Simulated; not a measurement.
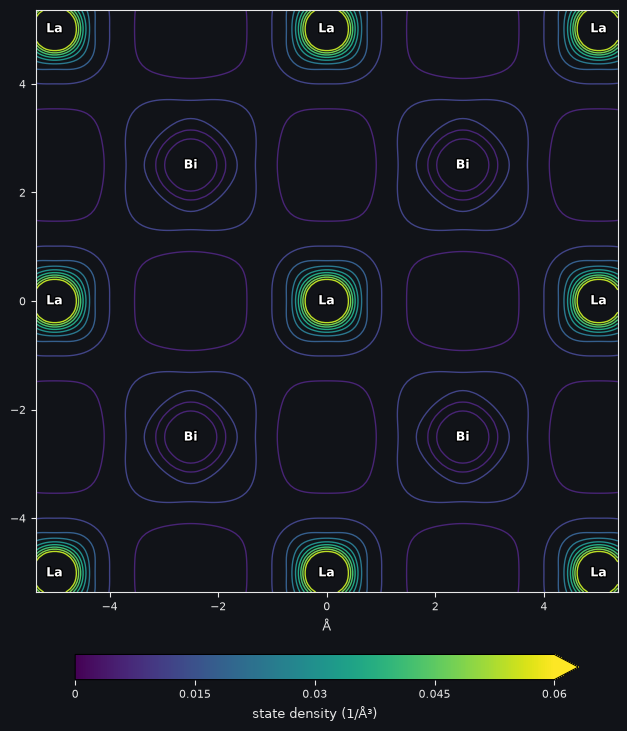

The picture shows: LaBi3. Density of the Kohn–Sham states from −0.25 to +0.25 eV about the Fermi level (the states at the Fermi level), scaled to one electron a cell: a map on the (010) plane of the conventional cell.

Space group Pm-3m. Spin-orbit coupling, left out here, splits and shifts the levels of such heavy elements, by tenths of an eV up to several eV. The cell comes from a database of computed structures, not from a measurement.

Method: DFT PBE, scalar-relativistic, plane waves, PAW.

The plotted fields are those of the smooth pseudo-waves, so they aren't physical inside the PAW spheres.

Which atoms and orbitals make up these states?

Projected on a minimal set of atomic orbitals (Löwdin), they are Bi 6p (65 %), La 5d (20 %) and La 4f (10 %) (semilocal functionals place f levels too near the Fermi level).
In space (atomic cells sized by Bader volumes) the density divides as Bi about 75 % and La about 25 %.

The run took 22 s on 1 thread of Arm Neoverse N1, on a shared host, peak memory 0.42 GiB.
